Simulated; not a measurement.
# Energy of C along a shift of atoms along one path

System: C (4 atoms in the cell).
Method: DFT PBE, scalar-relativistic, plane waves, PAW, PAW set soft_1, no spin polarisation.

The 9 runs differ only in the geometry, by a shift of atoms along one path in a fixed cell. The shift s is measured from run 5: C2 moves along the Cartesian direction (0.00, 0.00, −1.00), and C1, C3 and C4 with it in fixed proportion. The structure derives from an entry of the Crystallography Open Database.

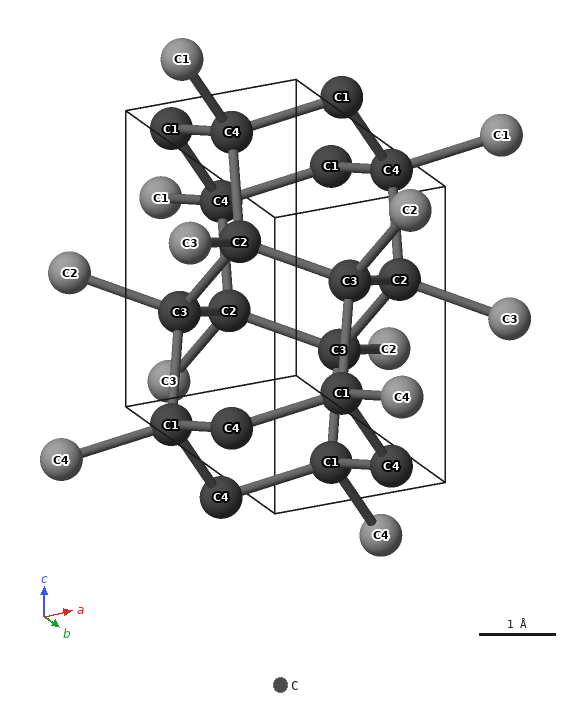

Figure 1. The structure of run 5 (ball-and-stick view of the cell 2 times as large as that of the calculation, set on its symmetry axes, seen at an oblique angle; neighbours outside the cell are drawn fainter; atoms are numbered from 1 in the order of the input).

## Input of run 5
```yaml
crystal:
  lattice:
    - [2.5116408682, 0.0, 0.0]
    - [-1.2558204341, 2.175144797, 0.0]
    - [0.0, 0.0, 4.1802948982]
  atoms:
    - { symbol: C, position: [0.3094445677, 0.6666666667, 0.0627314073] }
    - { symbol: C, position: [0.6905554323, 0.3333333333, 0.5627314073] }
    - { symbol: C, position: [0.3572220989, 0.6666666667, 0.4372685927] }
    - { symbol: C, position: [0.6427779011, 0.3333333333, 0.9372685927] }
basis:
  ecutwfc: 520.0
kpoints:
  mp_grid: { grid: [12, 12, 6] }
hamiltonian:
  xc: pbe
  pseudopotentials: { kind: paw, paw: { folder: soft_1 } }
scf:
  occupations: { method: gaussian, width: 0.05 }
output:
  forces: true
  stress: true
  eigenvalues: true
```

Command:
```bash
dft run input.yaml --threads 1 --pin off --max-ram 2048MiB --backend cpu --events-out ev --progress --plain --runs-dir out
```

Run 2 differs from it as follows:
```diff
-    - { symbol: C, position: [0.3094445677, 0.6666666667, 0.0627314073] }
-    - { symbol: C, position: [0.6905554323, 0.3333333333, 0.5627314073] }
-    - { symbol: C, position: [0.3572220989, 0.6666666667, 0.4372685927] }
-    - { symbol: C, position: [0.6427779011, 0.3333333333, 0.9372685927] }
+    - { symbol: C, position: [0.3094445677, 0.6666666667, 0.0734961981] }
+    - { symbol: C, position: [0.6905554323, 0.3333333333, 0.5734961981] }
+    - { symbol: C, position: [0.3572220989, 0.6666666667, 0.4265038019] }
+    - { symbol: C, position: [0.6427779011, 0.3333333333, 0.9265038019] }
```

## Results, with one run withheld

```csv
run,shift s of C2 (Å),"free energy per atom, from the lowest run given (meV)",pressure (GPa),gap on the mesh (eV),force along the path (eV/Å)
1,−0.0600,141.36,3.16,0.68,19.944
2,−0.0450,?,?,?,?
3,−0.0300,33.28,−0.02,2.03,9.149
4,−0.0150,8.06,−0.42,2.68,4.367
5,0.0000,0.00,−0.17,3.32,0.004
6,0.0150,7.49,0.65,3.54,−3.928
7,0.0300,28.90,1.97,3.37,−7.416
8,0.0450,62.55,3.69,2.82,−10.449
9,0.0600,106.69,5.75,1.90,−13.015
```

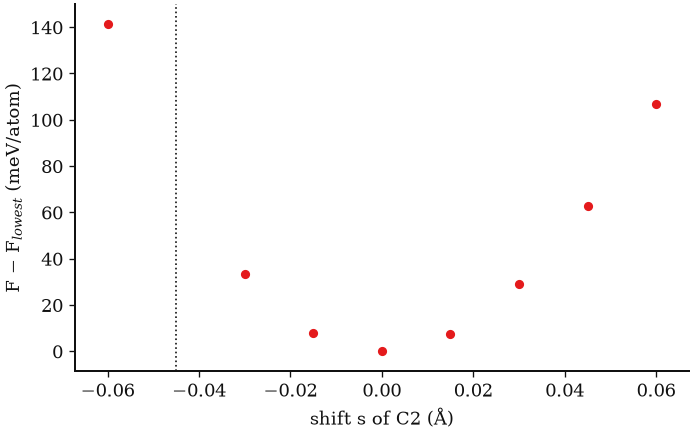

Figure 2. Free energy per atom of the runs given; the dotted line marks run 2.

Fit the runs given and predict run 2.

A cubic polynomial in the coordinate, fitted to the 8 runs given, misses them by at most 0.06 meV per atom. With x = s − 0.0056, it reads F = 1.1124 + 378.06 x + 33099 x² − 80153 x³ (meV per atom). At run 2 it gives 77.11 meV per atom, and the run itself gives 77.20. The slope of the fit gives a force −dF/ds of 14.349 eV/Å along the path (summed over the atoms that move), and the printed forces give 14.344 eV/Å. The fit has its minimum at s = 0.0000 Å. The gap on the mesh lies between 0.68 eV (run 1) and 3.54 eV (run 6); run 2 has 1.36 eV. These are gaps of this functional on this mesh, which can miss the band edges; they aren't the measured gap.

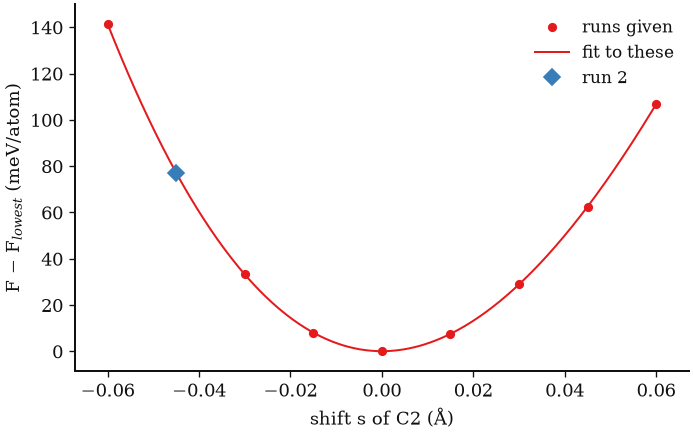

Figure 3. The fit and the withheld run.

## Output, shortened to warnings, some set-up lines, iterations and results (run 2)
```
Basis set: ecut = 520 eV, 627 PW (Γ), exchange–correlation on 40×40×64 points (8 copies of the dense FFT grid, shifted against one another)
Symmetry: 4 space group operations
k-points: 172 of 864 (time reversal used)
Initial density: superposition of atomic densities (chi_scale 0.1, normalization cell)
[...]
SCF iter   1: F=—  HF=-1003.823969 eV  |F-HF|=—  |Δ(HF+E_count)|=         —  Δρ=1.36e-1  dr2=3.02e0  ethr=3.10e-3  ⟨swp⟩=5.3  Hψ=10947  notcnv=0
SCF iter   2: F=—  HF=-1002.841439 eV  |F-HF|=—  |Δ(HF+E_count)|=   9.83e-1  Δρ=5.45e-2  dr2=4.20e-1  ethr=3.10e-3  ⟨swp⟩=2.1  Hψ=5372  notcnv=0
SCF iter   3: F=—  HF=-1002.739895 eV  |F-HF|=—  |Δ(HF+E_count)|=   1.02e-1  Δρ=5.93e-3  dr2=2.61e-3  ethr=2.63e-3  ⟨swp⟩=3.0  Hψ=4124  notcnv=0
SCF iter   4: F=—  HF=-1002.740794 eV  |F-HF|=—  |Δ(HF+E_count)|=   8.99e-4  Δρ=2.62e-4  dr2=6.53e-6  ethr=1.63e-5  ⟨swp⟩=2.1  Hψ=3187  notcnv=0
SCF iter   5: F=—  HF=-1002.740817 eV  |F-HF|=—  |Δ(HF+E_count)|=   2.30e-5  Δρ=3.54e-5  dr2=7.51e-8  ethr=6.25e-10  ⟨swp⟩=7.4  Hψ=11905  notcnv=0
SCF iter   6: F=-1002.740817 eV  HF=-1002.740817 eV  |F-HF|=1.04e-9  |Δ(HF+E_count)|=   1.52e-7  Δρ=4.13e-6  dr2=2.34e-9  ethr=4.69e-10  ⟨swp⟩=2.4  Hψ=7587  notcnv=0
SCF 1 converged in 6 iterations: F = -1002.740817 eV  dr2 = 2.34e-9
SCF converged after 6 iterations
Free energy (F): -1002.740817 eV
Harris-Foulkes:  -1002.740817 eV  (|F-HF|=1.04e-9)
Internal energy: -1002.740817 eV  (E = F + TS)
E sigma→0 (E₀):  -1002.740817 eV
Fermi energy:    14.978505 eV
--- Per-component energies (eV) ---
  E_band       = 68.940963
  E_kinetic    = 358.437436
  E_local      = -222.057969  (includes V_loc(G=0)·N_el)
  E_nonlocal   = 91.888808
  E_hartree    = 53.297433
  E_xc         = -190.521246
  E_vxc        = -235.279992  (∫ρ·V_xc dr)
  E_paw        = -399.764253  (= ΣΔE_a)
  E_vpaw       = -30.641919  (= ΣTr[D̂ρ^β])
  E_aug_tail   = 0.000007  (compensation charges beyond the density's cutoff)
  E_ewald      = -694.021033
  E_smearing   = -0.000000  (= −TS)
  E_closure    = 0.000000  (closes the sum)
  Σ components = -1002.740817   (vs F -1002.740817, Δ=0.00e0)
--- Forces (eV/Å), atoms counted from 1 ---
  atom   1  C      0.68928294     0.02021719    -3.58603351
  atom   2  C     -0.68928294    -0.02021719    -3.58603351
  atom   3  C     -0.68928294     0.02021719     3.58603351
  atom   4  C      0.68928294    -0.02021719     3.58603351
  max |Σ_I F_I| component: 6.94e-18 eV/Å
--- Stress (GPa, compression-positive) ---
       -1.177295       0.000000       0.000000
        0.000000      -0.044164       0.000000
        0.000000       0.000000       4.654973
  P = ⅓ Tr σ = 1.1445 GPa (11.445 kbar)
```

Time and hardware: 9 timed runs behind this (PBE single point; inputs of 4 atoms) took 11 to 13 s of wall time each (median 12 s), on one thread of Arm Neoverse N1. The hosts were shared, and the program was a development build.
